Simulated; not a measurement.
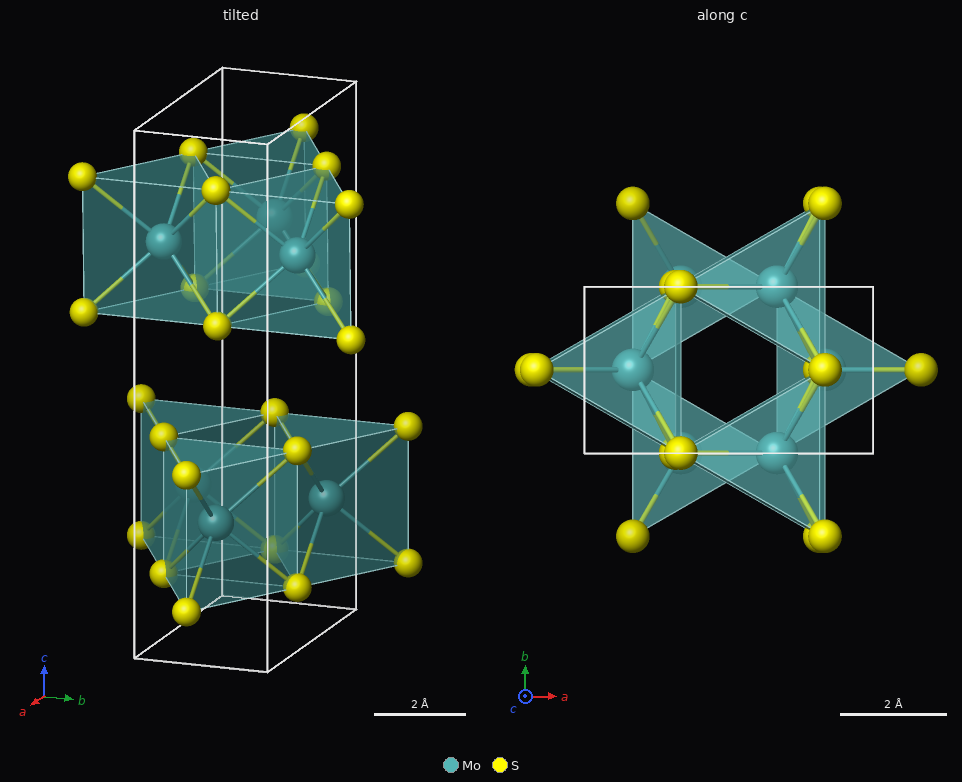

The crystal in a polyhedral representation, seen slightly off an axis and along the c axis. The lines enclose the conventional unit cell; boundary atoms appear with their images. Some atoms of the next cells are drawn as well.

MoS2, space group Cm (No. 8), a = 5.45 Å, b = 3.15 Å, c = 12.09 Å, α = 90.00°, β = 90.00°, γ = 90.00°.

Theory: DFT PBE+D3(BJ), scalar-relativistic, plane waves, PAW. Numerical settings: plane-wave cutoff 420 eV, k-points about 0.19 Å⁻¹ apart, Gaussian smearing of 0.05 eV, no spin polarisation.

Predict the gap.

Answer. A semiconductor at this level, with a gap of 0.77 eV on the k-mesh (the true edges may lie between mesh points, so the gap can be somewhat smaller).

Would the cell expand or shrink if it could?

Answer. The computed pressure is 0.1 GPa, close to zero. The stress isn't hydrostatic: its largest component is 2.0 GPa in size.

Starting structure: a structure as deposited in the Crystallography Open Database. The cell was then strained or its atoms displaced on purpose. It went into a calculation with the program.

At this level of theory the run's own cell isn't at rest (forces up to 1.0 eV/Å), so its distances can differ from those at equilibrium, the more so the softer the solid.

A run of the PBE+D3(BJ) single point behind this (6 atoms in its input) took 17 s of wall time on 2 threads of Intel Xeon Platinum 8259CL (Skylake/Cascade Lake), with a peak memory of 0.7 GiB. Launch command: `dft run input.yaml --threads 2 --pin off --max-ram 5120MiB --backend cpu --events-out ev --progress --plain --runs-dir out`. The host was shared, so the time is rough. The program was a development build.
